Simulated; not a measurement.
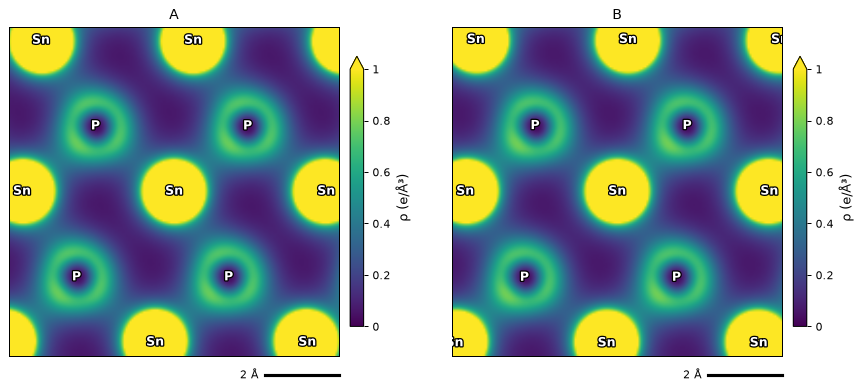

SnP. The valence charge density (pseudo) of two cells that differ in size and shape, on the (001) plane of each (indices in the axes of the calculation cell), at one length scale and on one colour scale; one has 22.1 and the other 22.9 Å³ an atom.

The calculation used DFT PBE, scalar-relativistic, plane waves, PAW.

The density is the valence pseudo-density of a PAW calculation; it isn't the true density close to the nuclei.

The larger cell:

```
Sn P
1.0
    -1.96190    1.96190    2.97590
     1.96190   -1.96190    2.97590
     1.96190    1.96190   -2.97590
Sn P
1 1
Cartesian
  0.0000 0.0000 5.9409
  0.0000 0.0000 2.5583
```

The smaller cell: a = 4.070 Å, b = 4.070 Å, c = 4.070 Å, α = 124.22°, β = 124.22°, γ = 82.83°.

Which is the denser cell? Describe the effect of the change.

Answer. Panel A is the smaller cell, by 3 % in volume. From the larger cell to the smaller, the shortest Sn–P contact goes from 2.57 to 2.64 Å, and the density at its midpoint from 0.47 to 0.42 e/Å³; the pressure goes from −0.4 to 2.5 GPa.

Of two timed runs behind this (PBE single point; inputs of 2 atoms), the shorter needed 24 s of wall time and the longer 25 s, on one thread of Arm Neoverse V2. The hosts were shared, so the times are rough. The program was a development build.
